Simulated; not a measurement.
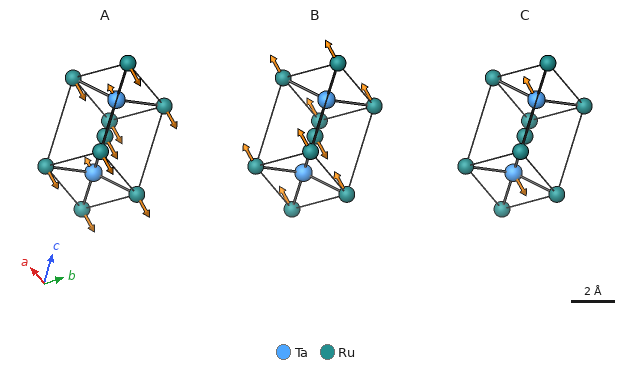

Three modes of crystalline TaRu at the zone centre of a doubled cell, in no order (one member of each degenerate set). The orange arrows give the relative displacements of the atoms. The picture is a ball-and-stick view of the cell of the calculation, seen from a free direction.

The calculation used DFT r2SCAN, scalar-relativistic, plane waves, PAW. Settings: plane-wave cutoff 500 eV; k-point mesh 16 × 16 × 16; occupations gaussian; smearing width 0.15 eV; no spin polarisation.

### Order them from the lowest to the highest frequency (imaginary ones first).

B (68 cm⁻¹), C (121 cm⁻¹), A (142 cm⁻¹). B, triply degenerate: The Ta atoms stay at rest; all motion is along [1 −1 1] of the drawn cell; atoms of one kind move against one another, with no net shift of their sublattice. C, triply degenerate: The Ru atoms stay at rest; all motion is along [1 −1 1] of the drawn cell; atoms of one kind move against one another, with no net shift of their sublattice. A, triply degenerate: The Ru sublattice moves against the Ta sublattice, along [1 −1 1] of the drawn cell; the kinetic energy is shared as Ru 64 %, Ta 36 %. The crystal is metallic in this run.

Timing: the r2SCAN phonon run behind this took 2.9 min (wall time) on 2 threads of Arm Neoverse V2, with a peak memory of 1.3 GiB. Launch command: `dft run input.yaml --threads 2 --pin off --max-ram 5120MiB --backend cpu --events-out ev --progress --plain --runs-dir out`. The host was shared, and the program was a development build.
